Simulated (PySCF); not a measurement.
Charges calculation of SnS

- system: SnS (Fm-3m, 2 atoms in the cell)
- method: Hartree-Fock of a periodic cell in Gaussian orbitals, HF, DZVP-MOLOPT-SR/GTH-PBE, no spin polarisation (PySCF 2.14.0)

The structure derives from an entry of the Crystallography Open Database.

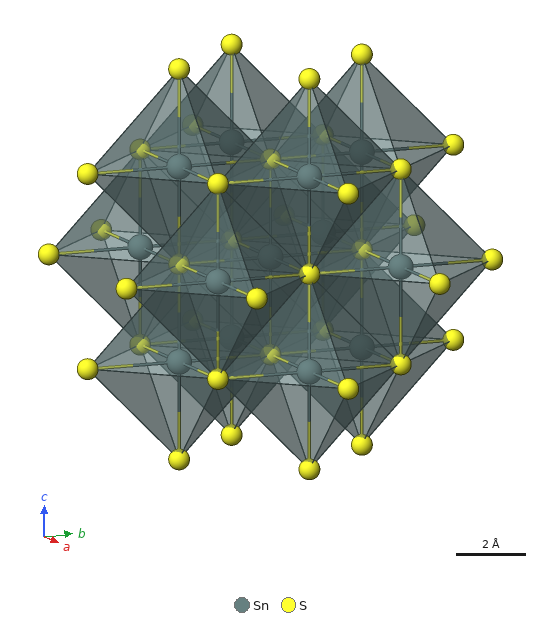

**Figure 1.** The structure as given in the input (polyhedral view of the cell 4 times as large as that of the calculation, set on its symmetry axes, seen slightly off an axis; polyhedra are completed across the faces of the cell). An atom can appear more than once, as a periodic image.

The input:
```python
import json
import numpy as np
from pyscf.pbc import gto, scf, dft, df

cell = gto.Cell()
cell.basis = {'S': 'DZVP-MOLOPT-SR-GTH-q6', 'Sn': 'DZVP-MOLOPT-SR-GTH-q4'}
cell.pseudo = {'S': 'GTH-PBE-q6', 'Sn': 'GTH-PBE-q4'}
cell.fromfile('POSCAR', format='poscar')
cell.ke_cutoff = 66  # hartree
cell.exp_to_discard = 0.02
cell.precision = 1e-08
cell.max_memory = 5040  # MB
cell.verbose = 4
cell.build()

res = {}
kpts = cell.make_kpts([2, 2, 2])
mf = scf.KRHF(cell, kpts, exxdiv='ewald')
mf = mf.rs_density_fit()
mf.with_df._cderi_to_save = 'cderi.h5'
mf.with_df.build(j_only=False)
mf.conv_tol = 1e-07
mf.max_cycle = 60

mf.kernel()
res.update(converged=bool(mf.converged), e_tot=mf.e_tot, nelec=cell.nelectron, nao=cell.nao, mesh=list(map(int, cell.mesh)), a=cell.lattice_vectors().tolist(), coords=cell.atom_coords().tolist(),
           mo_energy=[np.real(x).tolist() for x in mf.mo_energy], mo_occ=[np.real(x).tolist() for x in mf.mo_occ])
res.update(kpts=cell.get_scaled_kpts(kpts).tolist())
res['parts'] = {k: float(np.real(v)) for k, v in mf.scf_summary.items() if np.isscalar(v)}
json.dump(res, open('results.json', 'w'))
if not mf.converged:
    raise SystemExit('SCF not converged')

print('levels (eV)')
for i, kp in enumerate(res['kpts'][:40]):
    print('k %7.4f %7.4f %7.4f  ' % tuple(kp), ' '.join('%.3f' % (x * 27.211386) for x in res['mo_energy'][i][:10]))

# Mulliken populations
dm, s = np.asarray(mf.make_rdm1()), np.asarray(mf.get_ovlp())
sites = cell.aoslice_by_atom()[:, 2:]
tot = np.einsum('kij,kji->i', dm, s).real / len(kpts)
res['mulliken'] = [cell.atom_charge(i) - tot[a0:a1].sum() for i, (a0, a1) in enumerate(sites)]
print('Mulliken charges', np.round(res['mulliken'], 5))
res['meta_lowdin'] = mf.mulliken_meta()[1].tolist()
res['done'] = True
json.dump(res, open('results.json', 'w'))
```

File POSCAR:
```
SnS
1.0
    0.0000000000      2.9000000000      2.9000000000
    2.9000000000      0.0000000000      2.9000000000
    2.9000000000      2.9000000000      0.0000000000
Sn S
1 1
Direct
    0.5000000000      0.5000000000      0.5000000000
    0.0000000000      0.0000000000      0.0000000000
```

Run on 4 threads of Arm Neoverse V1, 24 GiB of memory available, shared host.

Run as:
```bash
OMP_NUM_THREADS=4 python -u run.py > log
```

The program's output:
```
Discarded 0 diffused primitive functions, 0 contracted functions
ETB for Sn: l = 0, exps = 0.127287927892 * 2^n , n = 0..3
ETB for Sn: l = 1, exps = 0.127287927892 * 2^n , n = 0..3
ETB for Sn: l = 2, exps = 0.127287927892 * 2^n , n = 0..3
ETB for Sn: l = 3, exps = 0.127287927892 * 2^n , n = 0..3
ETB for Sn: l = 4, exps = 0.127287927892 * 2^n , n = 0..3
ETB for S: l = 0, exps = 0.281174660046 * 2^n , n = 0..4
ETB for S: l = 1, exps = 0.281174660046 * 2^n , n = 0..4
ETB for S: l = 2, exps = 0.281174660046 * 2^n , n = 0..4
ETB for S: l = 3, exps = 0.281174660046 * 2^n , n = 0..4
ETB for S: l = 4, exps = 0.281174660046 * 2^n , n = 0..4

WARN: Even tempered Gaussians are generated as DF auxbasis for  Sn S

Drop primitive fitting functions with exponent < 0.02

******** <class 'pyscf.pbc.df.rsdf.RSGDF'> ********
cell num shells = 6, num cGTOs = 26, num pGTOs = 81
use_bvk = True
precision_R = 1e-10
precision_G = 1e-08
j2c_eig_always = False
omega = 0.3
ke_cutoff = 5.687312225831861
mesh_compact = [11 11 11] (1331 PWs)
auxbasis = {'Sn': [[0, [np.float64(1.018303423136), 1]], [0, [np.float64(0.509151711568), 1]], [0, [np.float64(0.254575855784), 1]], [0, [np.float64(0.127287927892), 1]], [1, [np.float64(1.018303423136), 1]], [1, [np.float64(0.509151711568), 1]], [1, [np.float64(0.254575855784), 1]], [1, [np.float64(0.127287927892), 1]], [2, [np.float64(1.018303423136), 1]], [2, [np.float64(0.509151711568), 1]], [2, [np.float64(0.254575855784), 1]], [2, [np.float64(0.127287927892), 1]], [3, [np.float64(1.018303423136), 1]], [3, [np.float64(0.509151711568), 1]], [3, [np.float64(0.254575855784), 1]], [3, [np.float64(0.127287927892), 1]], [4, [np.float64(1.018303423136), 1]], [4, [np.float64(0.509151711568), 1]], [4, [np.float64(0.254575855784), 1]], [4, [np.float64(0.127287927892), 1]]], 'S': [[0, [np.float64(4.498794560736), 1]], [0, [np.float64(2.249397280368), 1]], [0, [np.float64(1.124698640184), 1]], [0, [np.float64(0.562349320092), 1]], [0, [np.float64(0.281174660046), 1]], [1, [np.float64(4.498794560736), 1]], [1, [np.float64(2.249397280368), 1]], [1, [np.float64(1.124698640184), 1]], [1, [np.float64(0.562349320092), 1]], [1, [np.float64(0.281174660046), 1]], [2, [np.float64(4.498794560736), 1]], [2, [np.float64(2.249397280368), 1]], [2, [np.float64(1.124698640184), 1]], [2, [np.float64(0.562349320092), 1]], [2, [np.float64(0.281174660046), 1]], [3, [np.float64(4.498794560736), 1]], [3, [np.float64(2.249397280368), 1]], [3, [np.float64(1.124698640184), 1]], [3, [np.float64(0.562349320092), 1]], [3, [np.float64(0.281174660046), 1]], [4, [np.float64(4.498794560736), 1]], [4, [np.float64(2.249397280368), 1]], [4, [np.float64(1.124698640184), 1]], [4, [np.float64(0.562349320092), 1]], [4, [np.float64(0.281174660046), 1]]]}
auxcell precision= 1e-14
auxcell rcut = 29.156311144683183
omega_j2c = 0.4
mesh_j2c = [13 13 13] (2197 PWs)
auxcell num shells = 45, num cGTOs = 225, num pGTOs = 225
exp_to_discard = 0.02
len(kpts) = 8

******** <class 'pyscf.pbc.scf.khf.KRHF'> ********
method = KRHF
initial guess = minao
damping factor = 0
level_shift factor = 0
DIIS = <class 'pyscf.scf.diis.CDIIS'>
diis_start_cycle = 1
diis_space = 8
diis_damp = 0
SCF conv_tol = 1e-07
SCF conv_tol_grad = None
SCF max_cycles = 60
direct_scf = True
direct_scf_tol = 1e-13

******** PBC SCF flags ********
N kpts = 8
Exchange divergence treatment (exxdiv) = ewald
    madelung (= occupied orbital energy shift) = 0.2091555624855546
    Total energy shift due to Ewald probe charge = -1/2 * Nelec*madelung = -1.04577781243
DF object = <pyscf.pbc.df.rsdf.RSGDF object>
Set gradient conv threshold to 0.000316228

******** <class 'pyscf.pbc.df.rsdf_builder._RSNucBuilder'> ********
mesh = [13 13 13] (2197 PWs)
ke_cutoff = 11.830647548292704
omega = 0.4350630087225343
exclude_d_aux = False
exclude_dd_block = True
j2c_eig_always = False
has_long_range = True
init E= -12.7963464440749
  HOMO = 0.31019997941  LUMO = 0.328604255087  gap/eV = 0.50081
cycle= 1 E= -13.3265627812908  delta_E= -0.53  |g|= 0.225  |ddm|= 7.37
  HOMO = 0.179285411614  LUMO = 0.395797607061  gap/eV = 5.89160
cycle= 2 E= -13.3302040885759  delta_E= -0.00364  |g|= 0.055  |ddm|= 0.49
  HOMO = 0.179256387625  LUMO = 0.397870385358  gap/eV = 5.94879
cycle= 3 E= -13.3304987587124  delta_E= -0.000295  |g|= 0.00553  |ddm|= 0.158
  HOMO = 0.17931715298  LUMO = 0.39788976982  gap/eV = 5.94766
cycle= 4 E= -13.33050283349  delta_E= -4.07e-06  |g|= 0.00051  |ddm|= 0.0187
  HOMO = 0.179305716142  LUMO = 0.397949751476  gap/eV = 5.94961
cycle= 5 E= -13.3305028663722  delta_E= -3.29e-08  |g|= 0.000106  |ddm|= 0.00181
  HOMO = 0.179303171955  LUMO = 0.397942674259  gap/eV = 5.94948
Extra cycle  E= -13.3305028670226  delta_E= -6.5e-10  |g|= 2.37e-05  |ddm|= 0.00023
converged SCF energy = -13.3305028670226
levels (eV)
k  0.0000  0.0000  0.0000   -15.495 -1.871 0.468 0.468 0.468 16.440 16.440 16.440 18.156 18.156
k -0.0000 -0.0000  0.5000   -14.099 -6.908 0.665 0.665 4.879 10.829 12.043 12.043 21.060 25.409
k  0.0000  0.5000  0.0000   -14.099 -6.908 0.665 0.665 4.879 10.829 12.043 12.043 21.060 25.409
k  0.0000  0.5000  0.5000   -13.826 -3.689 -2.603 -1.225 -1.225 13.909 17.115 17.153 17.153 23.297
k  0.5000  0.0000  0.0000   -14.099 -6.908 0.665 0.665 4.879 10.829 12.043 12.043 21.060 25.409
k  0.5000  0.0000  0.5000   -13.826 -3.689 -2.603 -1.225 -1.225 13.909 17.115 17.153 17.153 23.297
k  0.5000  0.5000  0.0000   -13.826 -3.689 -2.603 -1.225 -1.225 13.909 17.115 17.153 17.153 23.297
k  0.5000  0.5000  0.5000   -14.099 -6.908 0.665 0.665 4.879 10.829 12.043 12.043 21.060 25.409
Mulliken charges [ 0.48387 -0.48387]
 ** Mulliken pop on meta-lowdin orthogonal AOs **
 ** Mulliken pop  **
pop of  0 Sn 5s           1.65298
pop of  0 Sn 6s           0.00158
pop of  0 Sn 5px          0.65924
pop of  0 Sn 5py          0.65924
pop of  0 Sn 5pz          0.65924
pop of  0 Sn 6px          0.00507
pop of  0 Sn 6py          0.00507
pop of  0 Sn 6pz          0.00507
pop of  0 Sn 5dxy         0.00482
pop of  0 Sn 5dyz         0.00482
pop of  0 Sn 5dz^2        0.02389
pop of  0 Sn 5dxz         0.00482
pop of  0 Sn 5dx2-y2      0.02389
pop of  1 S 3s            1.97456
pop of  1 S 4s            0.01682
pop of  1 S 3px           1.38997
pop of  1 S 3py           1.38997
pop of  1 S 3pz           1.38997
pop of  1 S 4px           0.03556
pop of  1 S 4py           0.03556
pop of  1 S 4pz           0.03556
pop of  1 S 3dxy          0.00572
pop of  1 S 3dyz          0.00572
pop of  1 S 3dz^2         0.00258
pop of  1 S 3dxz          0.00572
pop of  1 S 3dx2-y2       0.00258
 ** Mulliken atomic charges  **
charge of    0Sn =      0.29026
charge of    1S =     -0.29026
```

Key numbers:

- outcome: converged
- space group (tolerance 0.01 Å): Fm-3m (225)
- electrons treated: 10
- free energy: −362.7415 eV
- total energy: −362.7415 eV
- Fermi energy: 4.879 eV
- gap on the k-point mesh: 5.95 eV
- wall time: 2.8 min (CPU time 7.2 min)
- peak memory: 0.24 GiB

Notes on the run: Even tempered Gaussians are generated as DF auxbasis for  Sn S. Points of doubt noted for this run: coarse mesh; mesh coarse for exact exchange. So coarse a mesh can miss the band edges, so the true gap of this method can be much smaller, or zero. The k-point mesh is coarse for a cell of this size, so the results may not be converged.
